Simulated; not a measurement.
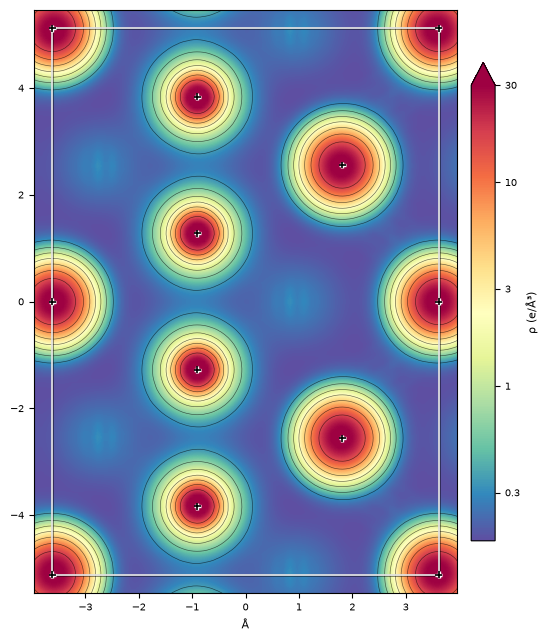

The valence pseudo-density on a plane through atoms (crosses mark nuclei in the plane).

Theory: DFT PBEsol, scalar-relativistic, plane waves, PAW.

Candidates:
A. HfZn₂, a = 7.23 Å, b = 7.23 Å, c = 7.23 Å, α = 90.00°, β = 90.00°, γ = 90.00°. Space group Fd-3m.
B. TiO, a = 2.85 Å, b = 2.85 Å, c = 5.57 Å, α = 90.00°, β = 90.00°, γ = 120.00°. Space group P6₃/mmc; a structure from a database of computed crystals, not necessarily the ambient phase; computed pressure about −10 GPa in this cell; computed without spin polarisation.
C. HfCo, a = 3.11 Å, b = 3.11 Å, c = 3.11 Å, α = 90.00°, β = 90.00°, γ = 90.00°. Space group Pm-3m; computed without spin polarisation.

### Which system is this?

Candidate A: HfZn₂ on the (110) plane of the conventional cell, which holds Hf and Zn. Zn–Zn (2.56 Å): ρ is about 0.28 e/Å³ halfway. Hf–Zn (3.00 Å): ρ is about 0.2 e/Å³ halfway.

Wall times: PBEsol single point (2 runs, 2 to 4 atoms), 19 to 43 s each; PBEsol cell relaxation (6 atoms), 71 s. They ran on one thread of various Arm Neoverse processors. Each time covers all that its run computed. The hosts were shared, so the times are rough. The program was a development build.
